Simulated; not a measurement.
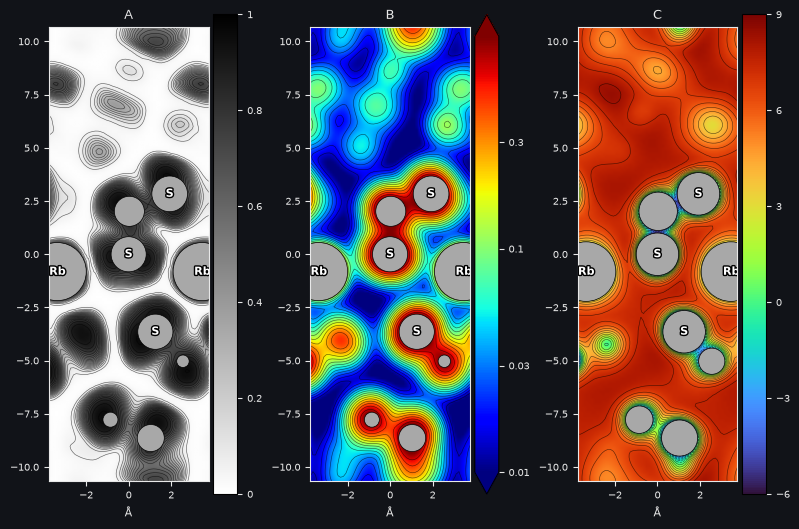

Rb2S5: 3 fields on the (101) plane of the conventional cell, with unlabelled colour scales. Grey discs cover the atomic cores.

Space group P2₁2₁2₁; a structure from a database of computed crystals, not necessarily the ambient phase; started from the database_19 prototype, which need not be the ambient phase.

These are results of DFT PBE, scalar-relativistic, plane waves, PAW, not measurements.

**Which field does each panel show? The fields are: electron localisation function, electrostatic potential energy of an electron and valence pseudo-density.**

Panel A: electron localisation function. Panel B: valence pseudo-density. Panel C: electrostatic potential energy of an electron (low next to the atoms, rising into the space between them). From the grid: Rb–S (3.46 Å): ρ at the midpoint is about 0.07 e/Å³; the ELF peaks at about 0.90 in the valence shell of S, 0.9 Å from its nucleus, and drops to about 0.05 between the two atoms (a closed-shell, largely ionic contact).

The PBE cell relaxation behind this (28 atoms in its input) took 60 s of wall time on 4 threads of Intel Xeon 6975P-C (Granite Rapids), with a peak memory of 3 GiB. The host was shared, so the time is rough. The program was a development build.
